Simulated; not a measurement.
System: Ba2CdReO6.

Space group Fm-3m; the calculation finds a residual pressure of about −2 GPa at this fixed cell; spin-polarised. Net moment 1.0 μB in the 10-atom cell of the calculation; other magnetic orders weren't tried. Spin-orbit coupling, left out here, splits and shifts the levels of such heavy elements, by tenths of an eV up to several eV. The cell comes from a database of computed structures, not from a measurement.

```yaml
crystal:
  lattice:
    - [8.45712, 0.00000, 0.00000]
    - [0.00000, 8.45712, 0.00000]
    - [0.00000, 0.00000, 8.45712]
  atoms:
    - { symbol: Ba, position: [0.75000, 0.25000, 0.25000] }
    - { symbol: Ba, position: [0.25000, 0.75000, 0.25000] }
    - { symbol: Ba, position: [0.25000, 0.25000, 0.75000] }
    - { symbol: Ba, position: [0.75000, 0.75000, 0.75000] }
    - { symbol: Ba, position: [0.25000, 0.25000, 0.25000] }
    - { symbol: Ba, position: [0.75000, 0.75000, 0.25000] }
    - { symbol: Ba, position: [0.75000, 0.25000, 0.75000] }
    - { symbol: Ba, position: [0.25000, 0.75000, 0.75000] }
    - { symbol: Cd, position: [0.00000, 0.00000, 0.00000] }
    - { symbol: Cd, position: [0.50000, 0.50000, 0.00000] }
    - { symbol: Cd, position: [0.50000, 0.00000, 0.50000] }
    - { symbol: Cd, position: [0.00000, 0.50000, 0.50000] }
    - { symbol: Re, position: [0.50000, 0.00000, 0.00000] }
    - { symbol: Re, position: [0.00000, 0.50000, 0.00000] }
    - { symbol: Re, position: [0.00000, 0.00000, 0.50000] }
    - { symbol: Re, position: [0.50000, 0.50000, 0.50000] }
    - { symbol: O, position: [0.00000, 0.00000, 0.27049] }
    - { symbol: O, position: [0.50000, 0.50000, 0.27049] }
    - { symbol: O, position: [0.50000, 0.00000, 0.77049] }
    - { symbol: O, position: [0.00000, 0.50000, 0.77049] }
    - { symbol: O, position: [0.72951, 0.00000, 0.00000] }
    - { symbol: O, position: [0.22951, 0.50000, 0.00000] }
    - { symbol: O, position: [0.22951, 0.00000, 0.50000] }
    - { symbol: O, position: [0.72951, 0.50000, 0.50000] }
    - { symbol: O, position: [0.27049, 0.00000, 0.00000] }
    - { symbol: O, position: [0.77049, 0.50000, 0.00000] }
    - { symbol: O, position: [0.77049, 0.00000, 0.50000] }
    - { symbol: O, position: [0.27049, 0.50000, 0.50000] }
    - { symbol: O, position: [0.50000, 0.00000, 0.22951] }
    - { symbol: O, position: [0.00000, 0.50000, 0.22951] }
    - { symbol: O, position: [0.00000, 0.00000, 0.72951] }
    - { symbol: O, position: [0.50000, 0.50000, 0.72951] }
    - { symbol: O, position: [0.50000, 0.22951, 0.00000] }
    - { symbol: O, position: [0.00000, 0.72951, 0.00000] }
    - { symbol: O, position: [0.00000, 0.22951, 0.50000] }
    - { symbol: O, position: [0.50000, 0.72951, 0.50000] }
    - { symbol: O, position: [0.00000, 0.27049, 0.00000] }
    - { symbol: O, position: [0.50000, 0.77049, 0.00000] }
    - { symbol: O, position: [0.50000, 0.27049, 0.50000] }
    - { symbol: O, position: [0.00000, 0.77049, 0.50000] }
```

These are results of DFT PBE, scalar-relativistic, plane waves, PAW, not measurements.

What makes up the frontier states of this crystal?

Answer. The calculation finds no gap at the Fermi level (semilocal functionals can close small gaps).
The states at the Fermi level: Re 5d (55 %) and O 2p (40 %) by Löwdin projection on a minimal orbital set; in space O about 45 %, Re about 45 %, Ba little and Cd little.

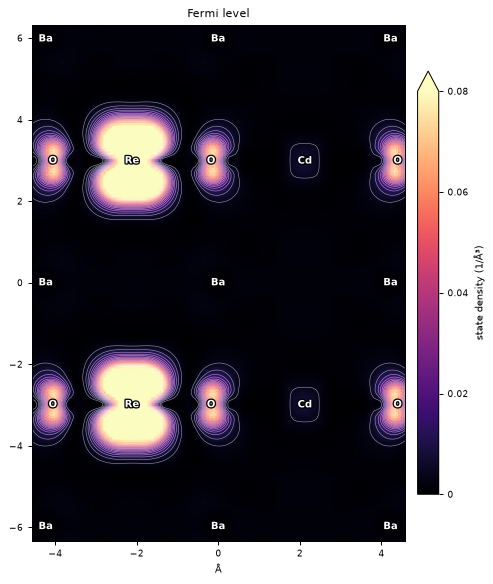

Computed densities of these states (window −0.25 to +0.25 eV about the Fermi level) on the (110) plane of the conventional cell.

Core electrons are frozen (PAW), so the fields are smoothed inside the atomic spheres.

Time and hardware: of two timed runs behind this (inputs of 10 atoms), the shorter took 10 s of wall time and the longer 52 s, on 2 threads of Arm Neoverse V1. Launch command: `dft run input.yaml --threads 2 --pin off --max-ram 4096MiB --backend cpu --events-out ev --progress --plain --runs-dir out`. The hosts were shared, and the program was a development build.
